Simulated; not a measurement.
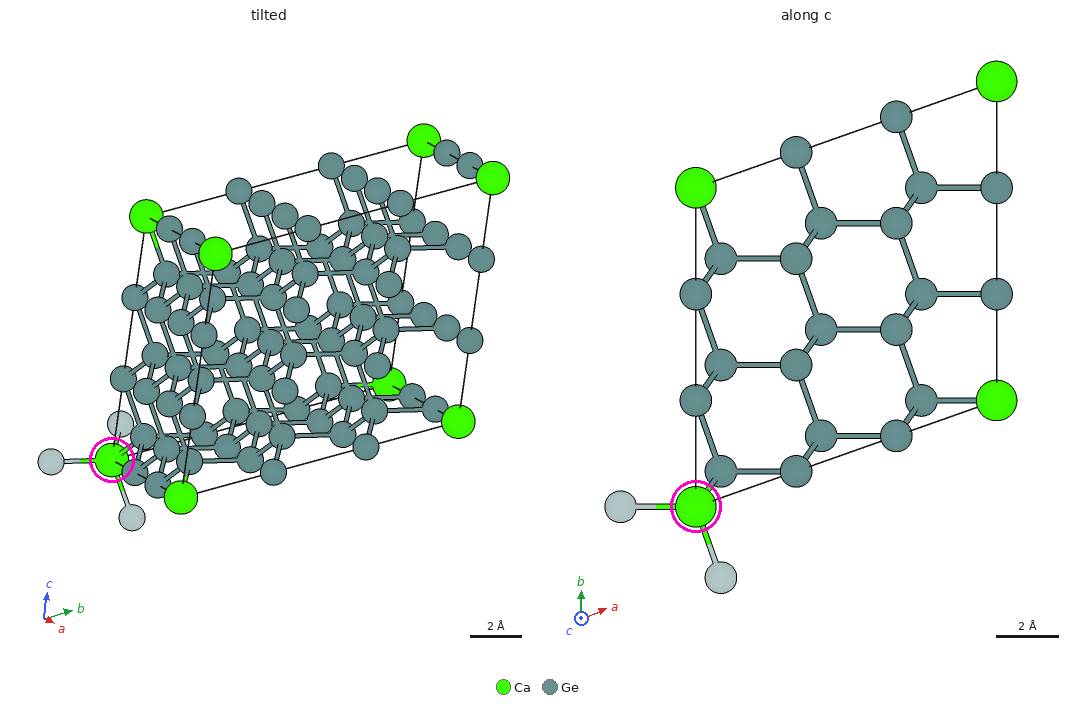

An orthographic ball-and-stick view of the structure, slightly off an axis and along the c axis. The box is the simulation cell; atoms on or close to its faces, edges and corners are drawn wherever they repeat. The neighbours of the ringed atom that lie outside the box are added in fainter colours.

Cell: a = 12.002 Å, b = 12.002 Å, c = 12.002 Å, α = 60.00°, β = 60.00°, γ = 60.00°.

The composition is CaGe$_{53}$.

### Which of the Bravais lattices applies?

Face-centred cubic.

### Name the atom inside the ring and give its neighbours.

It is the only calcium atom in the cell, bonded to four Ge in a tetrahedral arrangement at about 2.4 Å.

### What kind of network do the bonds form?

The bonds build a three-dimensional framework.

Provenance: a measured structure from the Crystallography Open Database, repeated into a supercell with a point defect put in. Earlier steps of the study may have refined or changed the cell and positions. It was the input of a calculation with the program.

At this level of theory the cell isn't at rest (compressed, at 5 GPa and force components up to 1.3 eV/Å), so its distances can differ from those at equilibrium, the more so the softer the solid.

Run time: a run of the calculation behind this (54 atoms in its input) took 1.7 min (wall time) on 4 threads of Arm Neoverse V1, with a peak memory of 5.7 GiB. Command: `dft run input.yaml --threads 4 --pin off --max-ram 8192MiB --backend cpu --events-out ev --progress --plain --runs-dir out`. The host was shared with other jobs. The program was a development build.
